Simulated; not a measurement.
A series of calculations on VClO

## 1. Relaxation

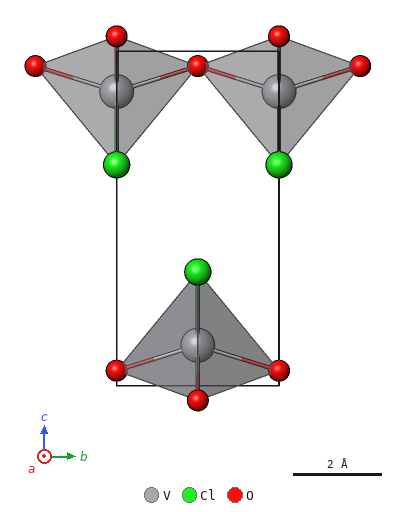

Starting structure of a crystal of VClO (set up in Pmmn). The picture is a polyhedral view of the cell of the calculation, seen along the a axis.

Case: volume × 0.94, shape and atoms relaxed.

Level of theory: DFT PBE+U+D3(BJ), scalar-relativistic, plane waves, PAW.

The input:
```yaml
crystal:
  lattice:
    - [3.3021101502, 0.0, 0.0]
    - [0.0, 3.7289032384, 0.0]
    - [0.0, 0.0, 7.6776779308]
  atoms:
    - { symbol: V, position: [0.0, 0.5, 0.1205446236], spin: 1.7 }
    - { symbol: V, position: [0.5, 0.0, 0.8794553764], spin: 1.7 }
    - { symbol: Cl, position: [0.5, 0.5, 0.3397630614] }
    - { symbol: Cl, position: [0.0, 0.0, 0.6602369386] }
    - { symbol: O, position: [0.5, 0.5, 0.9554853356] }
    - { symbol: O, position: [0.0, 0.0, 0.0445146644] }
basis:
  ecutwfc: 420
kpoints:
  mp_grid: { grid: [8, 8, 4] }
hamiltonian:
  xc: pbe
  dispersion: d3bj
  hubbard: { sites: [{ species: V, l: d, u_eff: 3.25 }] }
scf:
  occupations: { method: gaussian, width: 0.02 }
output:
  forces: true
  stress: true
  eigenvalues: true
  populations: true
magnetization:
  spin_polarized: true
relax:
  adjacent_minimum: "off"
  f_tol: 0.01
  max_steps: 30
  cell: { stress_tol: 0.1, fix: [volume] }
```

Launched with:
```bash
dft run input.yaml --threads 2 --pin off --max-ram 5120MiB --backend cpu --events-out ev --progress --plain --runs-dir out
```

Q: Predict the outcome.

A: The energy falls by 3.8 meV per atom in 5 accepted moves (7 points after the start). The largest force component goes from 0.28 to 0.0049 eV/Å. The pressure goes from 4.92 to 2.55 GPa. At 2 points the geometry stayed and the basis and grid were re-selected for the new cell (energy shift of 0.1 meV per atom at most each time). The largest moves relative to the cell, 0.053 Å, are those of Cl3 and Cl4. Cl3 goes along +c. By element the largest moves are Cl 0.053 Å, V 0.020 Å, O 0.013 Å. The drawn cell changes at constant volume: a 3.302 → 3.325 Å (+0.7 %), b 3.729 → 3.759 Å (+0.8 %), c 7.678 → 7.565 Å (−1.5 %). Near-neighbour distances that change, for instance: V1–O5 2.081 → 2.099 Å, V1–O6 1.954 → 1.968 Å, V1–Cl3 2.358 → 2.372 Å. The space group stays Pmmn (No. 59). Cost: 110 s on 2 threads of Arm Neoverse V2, with other jobs on the host, peak memory 0.85 GiB.

History of the run:

```csv
step,"E − E(0), meV/atom","largest force component, eV/Å","pressure, GPa",note
0,0.00,0.2828,4.92,
1,-3.52,0.0823,2.84,
2,-3.71,0.0273,2.58,
3,-3.73,0.0105,2.54,
4,-3.74,0.0098,2.54,
5,-3.80,0.0101,2.55,"same geometry, new basis"
6,-3.80,0.0049,2.55,
7,-3.80,0.0049,2.55,"same geometry, new basis"
```

After the run, drawn alike:

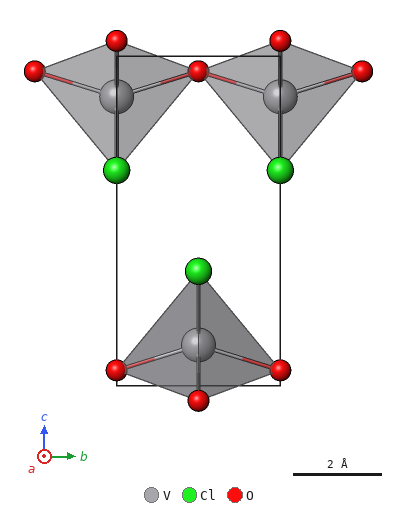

## 2. Relaxation

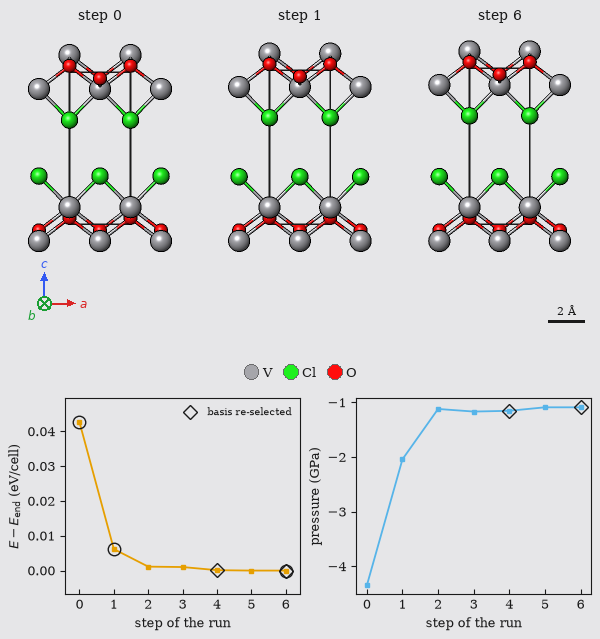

Frames of a relaxation of a crystal of VClO (set up in Pmmn), marked on the history of the run. Style: ball-and-stick. Shown: the cell of the calculation, along the b axis.

Case: volume × 1.10, shape and atoms relaxed.

Method: DFT PBE+U+D3(BJ), scalar-relativistic, plane waves, PAW. Settings: plane-wave cutoff 420 eV; k-point mesh 8 × 8 × 4; occupations gaussian; smearing width 0.02 eV; U V 3.25 eV; collinear spin; cell relaxed at fixed volume; force threshold 0.01 eV/Å; at most 30 steps.

### What happens along the run?

The largest moves relative to the cell, 0.096 Å, are those of Cl atoms. Largest moves by element: Cl 0.096 Å, V 0.034 Å, O 0.015 Å. The drawn cell changes at constant volume: a 3.400 → 3.359 Å (−1.2 %), b 3.841 → 3.793 Å (−1.2 %), c 8.472 → 8.684 Å (+2.5 %). Among the contacts that change: Cl–V 2.428 → 2.400 Å, O–V 2.136 → 2.111 Å, O–V 2.011 → 1.987 Å. The space group stays Pmmn (No. 59). The energy falls by 42.7 meV per cell of the calculation in 4 accepted moves (6 points after the start). Largest force component: 0.32 eV/Å at the start, 0.0025 eV/Å at the end. Pressure: −4.35 GPa at the start and −1.09 GPa at the end. The SCF was repeated twice at an unchanged geometry on a basis and grid sized afresh for the cell, which shifted the energy by 0.9 meV per cell of the calculation at most. From step 0 to 1: Cl atoms move most (0.07 Å), energy −36.5 meV per cell of the calculation. From step 1 to 6: Cl atoms move most (0.02 Å), energy −6.2 meV per cell of the calculation.

```tsv
step	E − E(0), meV/atom	largest force component, eV/Å	pressure, GPa	note
0	0.00	0.3152	-4.35	
1	-6.08	0.0921	-2.04	
2	-6.92	0.0118	-1.12	
3	-6.94	0.0082	-1.17	
4	-7.09	0.0078	-1.15	same geometry, new basis
5	-7.11	0.0025	-1.09	
6	-7.11	0.0025	-1.09	same geometry, new basis
```

## 3. A change

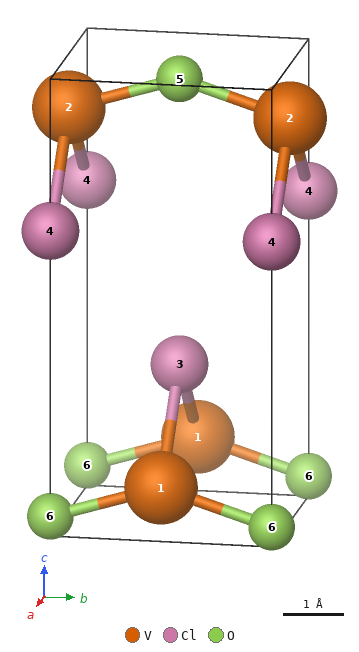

The starting point is solid VClO (set up in Pmmn). A ball-and-stick model of the cell of the calculation, seen slightly off an axis.

The calculation used DFT PBE+U+D3(BJ), scalar-relativistic, plane waves, PAW. (plane-wave cutoff 420 eV; k-point mesh 8 × 8 × 4; occupations gaussian; smearing width 0.02 eV; U V 3.25 eV; collinear spin)

Change: The volume is changed by −6.0 %. The cell's shape and the atoms are relaxed at that volume.

What does the calculation give for the changed structure?

The drawn cell changes as follows: a 3.347 → 3.325 Å (−0.7 %), b 3.780 → 3.759 Å (−0.6 %), c 7.949 → 7.565 Å (−4.8 %); the volume changes by −6.0 %. The largest moves relative to the cell, 0.11 Å, are those of Cl3 and Cl4. Cl4 goes along −c. Largest moves by element: Cl 0.11 Å, V 0.04 Å, O 0.02 Å. Some distances before and after: Cl–V 2.390 → 2.372 Å, O–V 1.980 → 1.968 Å, O–V 2.107 → 2.099 Å. The space group stays Pmmn (No. 59). The energy rises by 7.0 meV per atom. The pressure goes from 0.0 to 2.6 GPa. The absolute magnetisation per cell goes from 4.19 to 4.18 μB (net moment 4.00 and 4.00 μB).

Drawn alike, the variant:

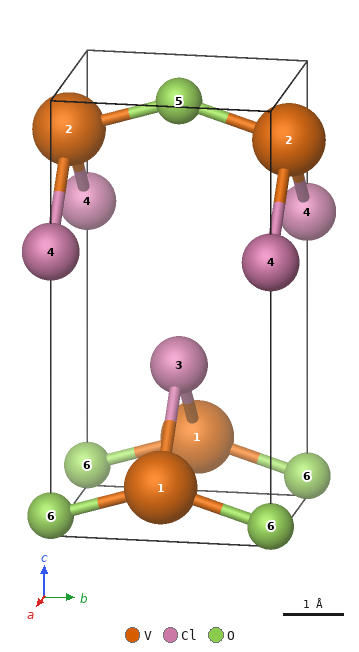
